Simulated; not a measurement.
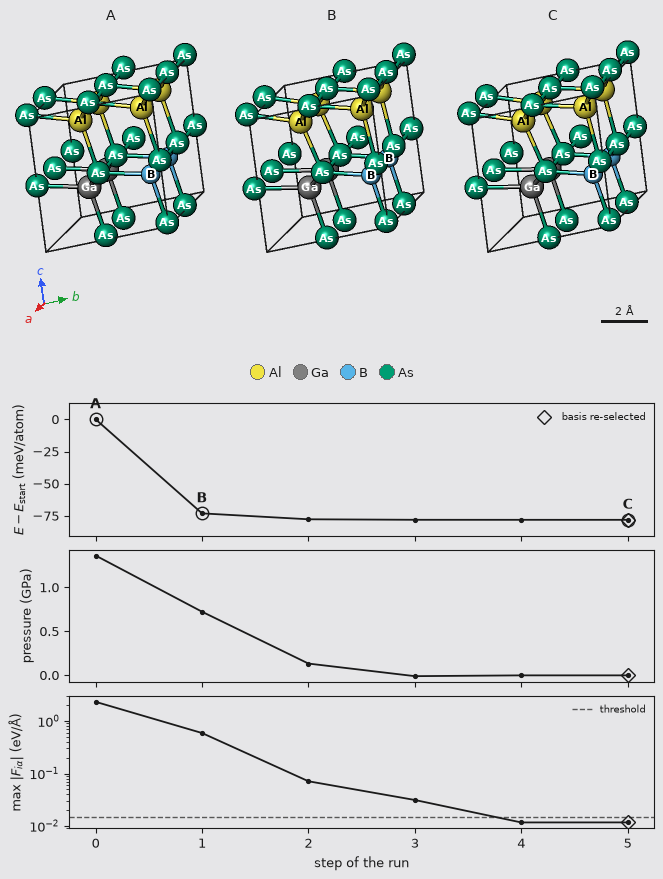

Frames of a relaxation of solid Al2GaBAs4 (set up in Pm), marked on the history of the run. A ball-and-stick model of the reduced cell (origin shifted), seen slightly off an axis. Lengths and directions refer to the drawn axes.

Case: 2 of 4 Ga sites taken by B, cell and atoms relaxed.

These are results of DFT PBE, scalar-relativistic, plane waves, PAW, not measurements. (plane-wave cutoff 420 eV; k-point mesh 6 × 6 × 6; occupations gaussian; smearing width 0.01 eV; no spin polarisation; cell and atoms relaxed; force threshold 0.015 eV/Å; at most 60 steps)

Question: Describe the path.

Answer: The energy falls by 78.1 meV per atom in 4 accepted moves (5 points after the start). The largest force component goes from 2.3 to 0.012 eV/Å. Pressure: 1.36 GPa at the start and 0.00 GPa at the end. The SCF was repeated once at an unchanged geometry on a basis and grid sized afresh for the cell, which shifted the energy by less than 0.05 meV per atom at most. The largest moves relative to the cell, 0.21 Å, are those of As atoms. Largest moves by element: As 0.21 Å, B 0.02 Å, Ga 0.02 Å, Al 0.02 Å. The volume changes by +0.1 %, with a 7.773 → 7.772 Å (0.0 %), b 7.773 → 7.812 Å (+0.5 %), c 7.843 → 7.827 Å (−0.2 %), α 60.3° → 59.9°, γ 60.0° → 60.2°. Some distances before and after: As–B 2.365 → 2.158 Å, As–Ga 2.365 → 2.526 Å, As–Ga 2.283 → 2.406 Å, As–B 2.283 → 2.161 Å. Bond angles that change, for instance: As–Al–As 112.2° → 104.7°, As–Al–As 112.2° → 119.4°, Al–As–B 108.4° → 115.1°. The space group stays Pm (No. 6). The run took 15 min on 2 threads of Intel(R) Xeon(R) Platinum 8259CL CPU @ 2.50GHz (Skylake/Cascade Lake), on a shared host, peak memory 1.9 GiB. From step 0 to 1: As atoms move most (0.19 Å), volume −1.0 %, energy −73.0 meV per atom. From step 1 to 5: B atoms move most (0.04 Å), volume +1.1 %, energy −5.0 meV per atom.

```tsv
step	E − E(0), meV/atom	largest force component, eV/Å	pressure, GPa	volume, Å³/atom	note
0	0.00	2.3299	1.36	21.033	
1	-73.05	0.5919	0.72	20.819	
2	-77.65	0.0711	0.13	21.006	
3	-78.04	0.0313	-0.01	21.055	
4	-78.06	0.0117	0.00	21.053	
5	-78.07	0.0117	0.00	21.053	same geometry, new basis
```
